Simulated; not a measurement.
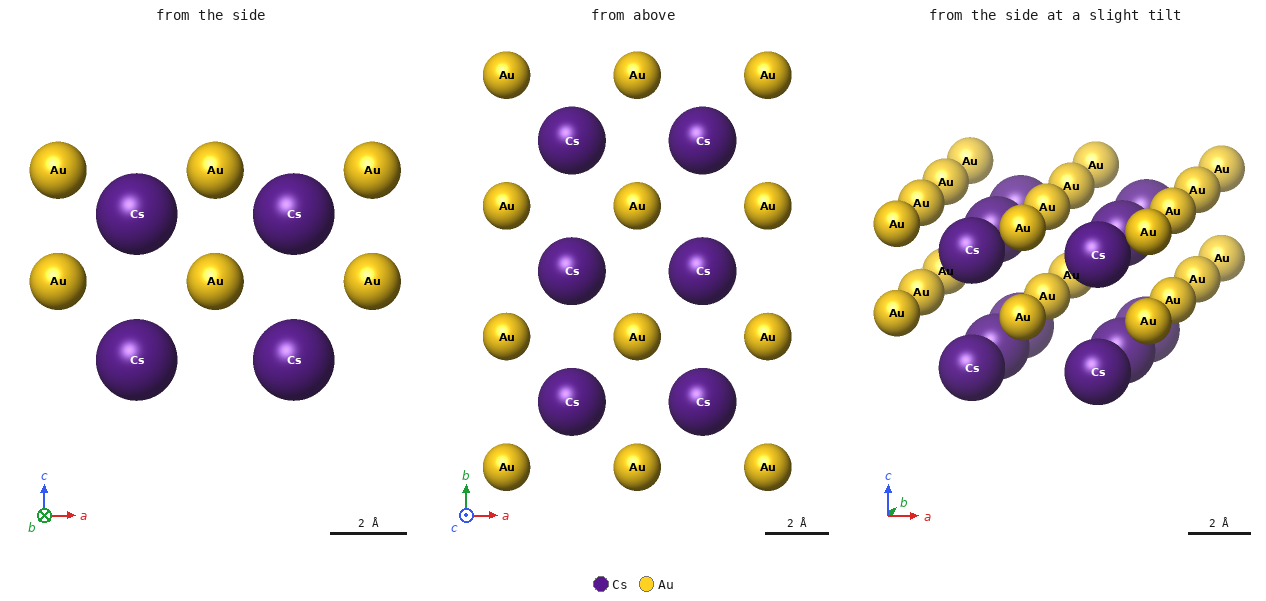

A spheres-only picture of a periodic slab, seen from the side, from above and from the side at a slight tilt. The surface normal points up in side views; the vacuum is left out. 2×3 cells are drawn in the plane, with atoms at the edges repeated.

The cell holds 2 Cs, 2 Au. The slab was cut from bulk CsAu (Pm-3m).

Give the termination of both faces.

The top face ends in Au, the bottom face in Cs. The faces differ, so the slab can carry a dipole.

How thick is it?

About 5 Å from the lowest to the highest atom.

Name the atomic layers in order from the top face down.

Four planes: Au / Cs / Au / Cs.

What facet is shown?

(1 0 0).

Its origin is a structure based on an entry of the Crystallography Open Database, from which, or from its relaxed cell, a slab was cut. The atoms were relaxed in a fixed cell with DFT PBEsol, scalar-relativistic, plane waves, PAW, but for two held in place.

Time and hardware: the PBEsol relaxation behind this (4 atoms in its input) took 2 min (wall time) on one thread (processor not recorded). The program was a development build.
